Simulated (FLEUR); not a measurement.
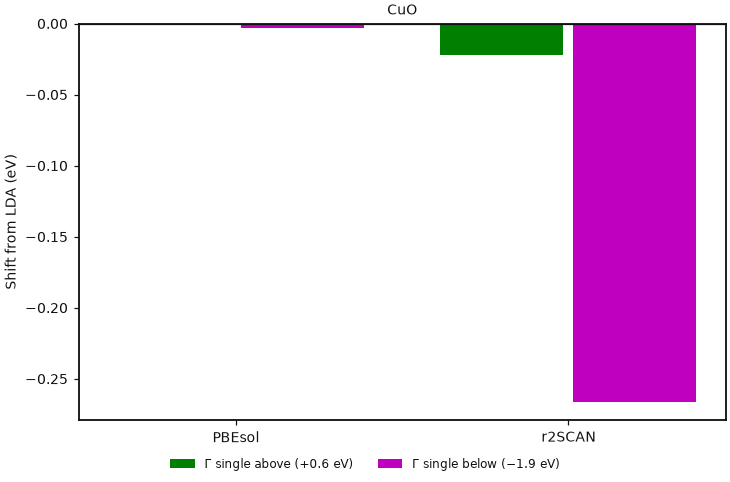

Levels near the Fermi level of CuO, space group Cccm, 4 atoms in the primitive cell (a = 2.93 Å, b = 2.93 Å, c = 5.16 Å, α = 90.00°, β = 90.00°, γ = 94.49°), a metal, by three methods on one cell, as shifts from LDA. Each level is counted from the Fermi level of its run and named by k point, degeneracy (spin aside) and side; the legend gives its LDA energy.

Which method departs most from LDA, and how?

r2SCAN: it moves Γ single above by −0.02 eV and Γ single below by −0.27 eV. At these levels the other method stays within 0.00 eV of LDA.

| method | Γ single above (eV) | Γ single below (eV) |
| --- | --- | --- |
| LDA | 0.61 | −1.85 |
| PBEsol | 0.61 | −1.86 |
| r2SCAN | 0.59 | −2.12 |

Settings. LDA: all-electron, 9×9×5 k mesh, Fermi-Dirac smearing of 0.05 eV (FLEUR MaX-R8.1 (later development tree)). PBEsol: all-electron, 9×9×5 k mesh, Fermi-Dirac smearing of 0.05 eV (FLEUR). r2SCAN: all-electron, 9×9×5 k mesh, Fermi-Dirac smearing of 0.05 eV (FLEUR MaX-R8.1 (later development tree)). No run carries moments or holds spin-orbit coupling.

The run has no spin polarisation, though such a crystal can be magnetic. Semilocal functionals often make such compounds metallic where correlation or magnetic order opens a gap, which also shifts bond lengths. The k mesh is thin for a metal, so its Fermi level is uncertain. The usual form of CuO is monoclinic. r2SCAN: the meta-GGA is that of a development version, with a GGA for the radial functions and cores and without core tails. The Fermi levels are those of this mesh and smearing.

Wall times with 4 atoms in the input: PBEsol band structure, 4.2 min on one thread of Intel Xeon Platinum 8488C (Sapphire Rapids); r2SCAN band structure, 4.4 min on one thread of Intel Xeon Platinum 8488C (Sapphire Rapids); LDA band structure, 4.7 min on one thread of Arm Neoverse V2. Launch command: `inpgen -f crystal.txt -profile fastHighL; fleur_MPI; fleur_MPI (bands)`. Each time covers all that its run computed. The hosts were shared, so the times are rough.
